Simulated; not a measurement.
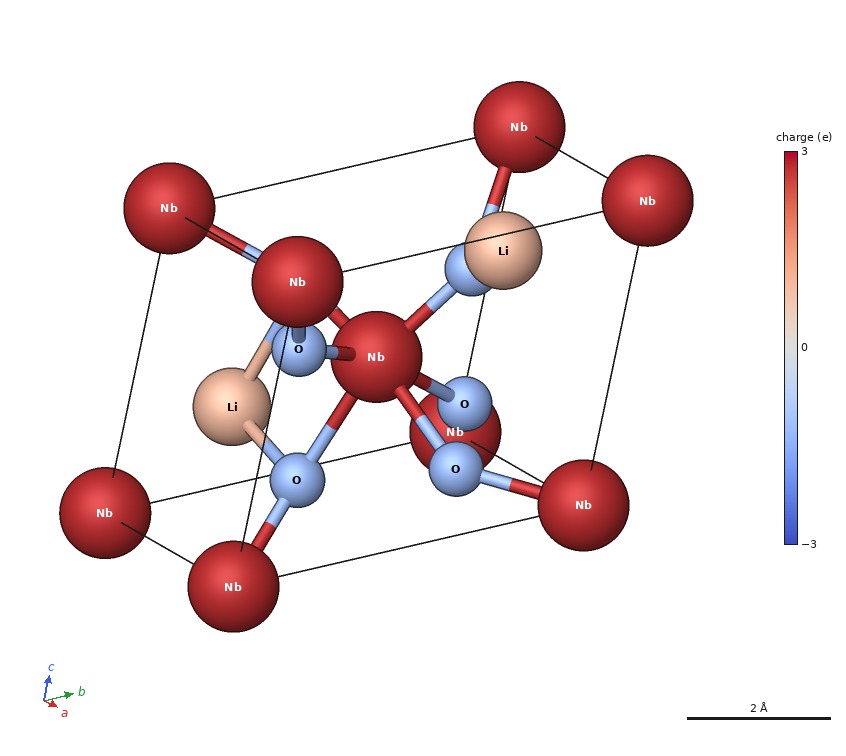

The figure gives a ball-and-stick picture of the atoms, viewed slightly off an axis. One cell (the run's own, in a reduced setting) is framed, with atoms on its boundary repeated. The atoms of this LiNbO$_{3}$ cell are coloured by their Bader charge.

Calculation details: DFT PBEsol, scalar-relativistic, plane waves, PAW; plane waves up to 420 eV, k-points about 0.24 Å⁻¹ apart, Gaussian smearing of 0.02 eV, no spin polarisation.

**Which way does the charge move?**

Most positive: Nb; most negative: O. Charges: about Li +0.9 e; Nb +2.7 e; O -1.2 e.

Origin of the cell: a measured structure from the Crystallography Open Database. Earlier steps of the study may have refined or changed the cell and positions. An electronic-structure calculation with the program was run on it.

At this level of theory the cell isn't at rest (stretched, at -5 GPa), so its distances can differ from those at equilibrium, the more so the softer the solid.

The PBEsol single point behind this (10 atoms in its input) took 49 s on 2 threads of Intel Xeon 6975P-C (Granite Rapids), with a peak memory of 0.7 GiB. The host was shared with other jobs. The program was a development build.
